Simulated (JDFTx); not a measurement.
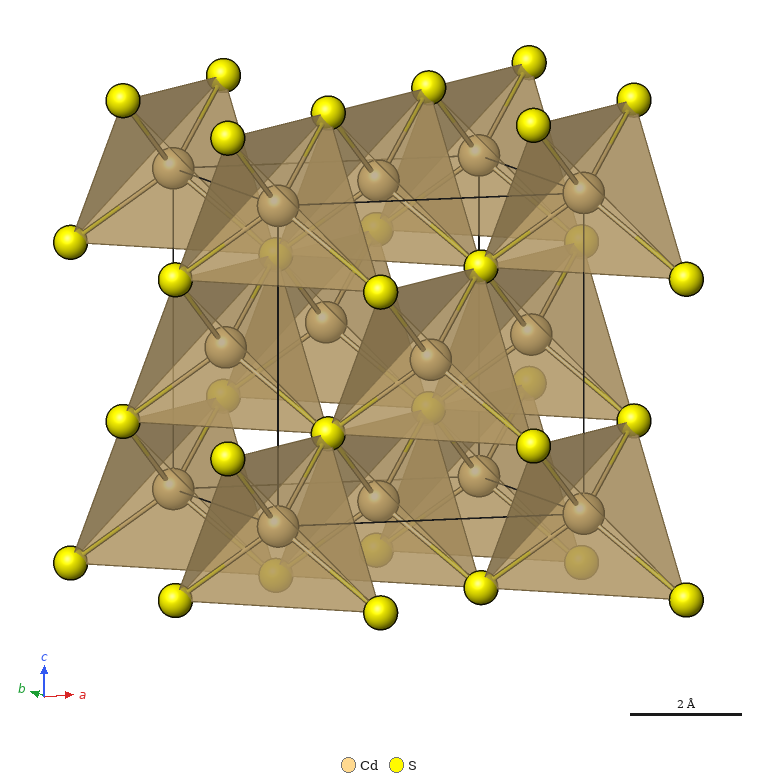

Fig. 1: The structure as given in the input (polyhedral view of the cell 4 times as large as that of the calculation, set on its symmetry axes, seen slightly off an axis; polyhedra are completed across the faces of the cell).

## Electronic-structure run, with input and output: CdS

- system: CdS (2 atoms in the cell)
- method: Kohn-Sham DFT of a periodic cell, PBE, PseudoDojo-SR-PBE-0.5-standard, no spin polarisation (JDFTx 1.7.0 (patched build))

The structure derives from an entry of the Crystallography Open Database.

**What the program printed**
```
*************** JDFTx 1.7.0 (patched build) ***************

Input parsed successfully to the following command list (including defaults):
[... the input with its defaults ...]

---------- Initializing the Grid ----------
R =
[            0      5.51139      5.51139  ]
[      5.51139            0      5.51139  ]
[      5.51139      5.51139            0  ]
unit cell volume = 334.821
G =
[  -0.570019   0.570019   0.570019  ]
[   0.570019  -0.570019   0.570019  ]
[   0.570019   0.570019  -0.570019  ]
Minimum fftbox size, Smin = [  72  72  72  ]
Chosen fftbox size, S = [  72  72  72  ]

---------- Initializing tighter grid for wavefunction operations ----------
R =
[            0      5.51139      5.51139  ]
[      5.51139            0      5.51139  ]
[      5.51139      5.51139            0  ]
unit cell volume = 334.821
G =
[  -0.570019   0.570019   0.570019  ]
[   0.570019  -0.570019   0.570019  ]
[   0.570019   0.570019  -0.570019  ]
Minimum fftbox size, Smin = [  52  52  52  ]
Chosen fftbox size, S = [  54  54  54  ]

---------- Exchange Correlation functional ----------
Initalized PBE GGA exchange.
Initalized PBE GGA correlation.

---------- Setting up pseudopotentials ----------
Width of ionic core gaussian charges (only for fluid interactions / plotting) set to 0

Reading pseudopotential file 'pseudo/Cd.upf':
  'Cd' pseudopotential, 'PBE' functional
  Generated using ONCVPSP code by D. R. Hamann
  20 valence electrons, 4 orbitals, 6 projectors, 1001 radial grid points, with lMax = 2
    4S    l: 0   occupation:  2.0   eigenvalue: -3.892418
    4P    l: 1   occupation:  6.0   eigenvalue: -2.461010
    4D    l: 2   occupation: 10.0   eigenvalue: -0.431183
    5S    l: 0   occupation:  2.0   eigenvalue: -0.207991
  Core radius for overlap checks: 1.32 bohrs.

Reading pseudopotential file 'pseudo/S.upf':
  'S' pseudopotential, 'PBE' functional
  Generated using ONCVPSP code by D. R. Hamann
  6 valence electrons, 2 orbitals, 6 projectors, 1001 radial grid points, with lMax = 2
    3S    l: 0   occupation:  2.0   eigenvalue: -0.634163
    3P    l: 1   occupation:  4.0   eigenvalue: -0.257567
  Core radius for overlap checks: 1.43 bohrs.

Initialized 2 species with 2 total atoms.

Folded 50 k-points by 1x1x1 to 50 k-points.

---------- Setting up k-points, bands, fillings ----------
No reducable k-points.
Computing the number of bands and number of electrons
Calculating initial fillings.
nElectrons:  26.000000   nBands: 19   nStates: 50

----- Setting up reduced wavefunction bases (one per k-point) -----
average nbasis = 5825.140 , ideal nbasis = 5824.542

---------- Setting up ewald sum ----------
Optimum gaussian width for ewald sums = 2.503176 bohr.
Real space sum over 1331 unit cells with max indices [  5  5  5  ]
Reciprocal space sum over 2197 terms with max indices [  6  6  6  ]

---------- Allocating electronic variables ----------
Reading n from file 'run.n' ... done
Initializing wave functions:  linear combination of atomic orbitals
Note: number of bands (19) exceeds available atomic orbitals (14)

----------- Band structure minimization -------------
Minimization will be done independently for each quantum number.

---- Minimization of quantum number:     0  [ +0.0000000 +0.0000000 +0.0000000 ]  0.040000000 ----
BandDavidson: Iter:   0  Eband: -0.196672363999890
BandDavidson: Iter:   1  Eband: -0.227901808102809  dEband: -3.122944e-02
BandDavidson: Iter:   2  Eband: -0.236295600570688  dEband: -8.393792e-03
BandDavidson: Iter:   3  Eband: -0.238130391960912  dEband: -1.834791e-03
[... 796 lines of inner loops ...]
BandDavidson: Iter:  13  Eband: -0.236582253558150  dEband: -1.023169e-06
BandDavidson: Iter:  14  Eband: -0.236582944309763  dEband: -6.907516e-07
BandDavidson: Converged (dEband<1.000000e-06)
	FillingsUpdate:  mu: +0.278791713  nElectrons: 26.000000

Dumping 'bands.eigStats' ...
	eMin: -3.468219 at state 19 ( [ +0.046875 +0.046875 +0.093750 ] spin 0 )
	HOMO: +0.256488 at state 20 ( [ +0.000000 +0.000000 +0.000000 ] spin 0 )
	mu  : +0.278792
	LUMO: +0.298594 at state 0 ( [ +0.000000 +0.000000 +0.000000 ] spin 0 )
	eMax: +0.737629 at state 33 ( [ +0.500000 +0.250000 -0.250000 ] spin 0 )
	HOMO-LUMO gap: +0.042105
	Optical gap  : +0.042106 at state 0 ( [ +0.000000 +0.000000 +0.000000 ] spin 0 )
Done!
```

The run was set up as follows.

**Input**
```
lattice Face-Centered Cubic 11.0227724849
coords-type Lattice
ion Cd     0.0000000000     0.0000000000     0.0000000000 1
ion S      0.7500000000     0.7500000000     0.7500000000 1

ion-species pseudo/Cd.upf
ion-species pseudo/S.upf
elec-cutoff 51 408
elec-ex-corr gga-PBE
elec-smearing Fermi 0.0018374661
elec-n-bands 19
electronic-minimize nIterations 30 energyDiffThreshold 1e-06
davidson-band-ratio 1.3
forces-output-coords Cartesian
include path.kpoints
symmetries none
fix-electron-density run.$VAR

dump-name bands.$VAR
dump End Ecomponents EigStats BandEigs Kpoints Forces
```

**File path.kpoints**
```
kpoint +0.0000000000 +0.0000000000 +0.0000000000 0.020000000000
kpoint +0.0714285714 +0.0000000000 +0.0714285714 0.020000000000
kpoint +0.1428571429 +0.0000000000 +0.1428571429 0.020000000000
kpoint +0.2142857143 +0.0000000000 +0.2142857143 0.020000000000
kpoint +0.2857142857 +0.0000000000 +0.2857142857 0.020000000000
kpoint +0.3571428571 +0.0000000000 +0.3571428571 0.020000000000
kpoint +0.4285714286 +0.0000000000 +0.4285714286 0.020000000000
kpoint +0.5000000000 +0.0000000000 +0.5000000000 0.020000000000
kpoint +0.5000000000 +0.0833333333 +0.5833333333 0.020000000000
kpoint +0.5000000000 +0.1666666667 +0.6666666667 0.020000000000
kpoint +0.5000000000 +0.2500000000 +0.7500000000 0.020000000000
kpoint +0.4375000000 +0.3125000000 +0.7500000000 0.020000000000
kpoint +0.3750000000 +0.3750000000 +0.7500000000 0.020000000000
kpoint +0.3281250000 +0.3281250000 +0.6562500000 0.020000000000
kpoint +0.2812500000 +0.2812500000 +0.5625000000 0.020000000000
kpoint +0.2343750000 +0.2343750000 +0.4687500000 0.020000000000
kpoint +0.1875000000 +0.1875000000 +0.3750000000 0.020000000000
kpoint +0.1406250000 +0.1406250000 +0.2812500000 0.020000000000
kpoint +0.0937500000 +0.0937500000 +0.1875000000 0.020000000000
kpoint +0.0468750000 +0.0468750000 +0.0937500000 0.020000000000
kpoint +0.0000000000 +0.0000000000 +0.0000000000 0.020000000000
kpoint +0.0833333333 +0.0833333333 +0.0833333333 0.020000000000
kpoint +0.1666666667 +0.1666666667 +0.1666666667 0.020000000000
kpoint +0.2500000000 +0.2500000000 +0.2500000000 0.020000000000
kpoint +0.3333333333 +0.3333333333 +0.3333333333 0.020000000000
kpoint +0.4166666667 +0.4166666667 +0.4166666667 0.020000000000
kpoint +0.5000000000 +0.5000000000 +0.5000000000 0.020000000000
kpoint +0.5250000000 +0.4500000000 +0.5250000000 0.020000000000
kpoint +0.5500000000 +0.4000000000 +0.5500000000 0.020000000000
kpoint +0.5750000000 +0.3500000000 +0.5750000000 0.020000000000
kpoint +0.6000000000 +0.3000000000 +0.6000000000 0.020000000000
kpoint +0.6250000000 +0.2500000000 +0.6250000000 0.020000000000
kpoint +0.5625000000 +0.2500000000 +0.6875000000 0.020000000000
kpoint +0.5000000000 +0.2500000000 +0.7500000000 0.020000000000
kpoint +0.5000000000 +0.2916666667 +0.7083333333 0.020000000000
kpoint +0.5000000000 +0.3333333333 +0.6666666667 0.020000000000
kpoint +0.5000000000 +0.3750000000 +0.6250000000 0.020000000000
kpoint +0.5000000000 +0.4166666667 +0.5833333333 0.020000000000
kpoint +0.5000000000 +0.4583333333 +0.5416666667 0.020000000000
kpoint +0.5000000000 +0.5000000000 +0.5000000000 0.020000000000
kpoint +0.4791666667 +0.4791666667 +0.5416666667 0.020000000000
kpoint +0.4583333333 +0.4583333333 +0.5833333333 0.020000000000
kpoint +0.4375000000 +0.4375000000 +0.6250000000 0.020000000000
kpoint +0.4166666667 +0.4166666667 +0.6666666667 0.020000000000
kpoint +0.3958333333 +0.3958333333 +0.7083333333 0.020000000000
kpoint +0.3750000000 +0.3750000000 +0.7500000000 0.020000000000
kpoint +0.6250000000 +0.2500000000 +0.6250000000 0.020000000000
kpoint +0.5833333333 +0.1666666667 +0.5833333333 0.020000000000
kpoint +0.5416666667 +0.0833333333 +0.5416666667 0.020000000000
kpoint +0.5000000000 +0.0000000000 +0.5000000000 0.020000000000
```

Run as:
```bash
jdftx -c 1 -i bands.in -o bands.out
```

**Results in brief**

| quantity | value |
| --- | --- |
| outcome | converged |
| space group (tolerance 0.01 Å) | F-43m (216) |
| electrons treated | 26 |
| gap on the band path | 1.15 eV |
| hardware | 1 thread of Arm Neoverse V1, 24 GiB of memory available, shared host |
| wall time | 87 s |
| peak memory | 0.18 GiB |
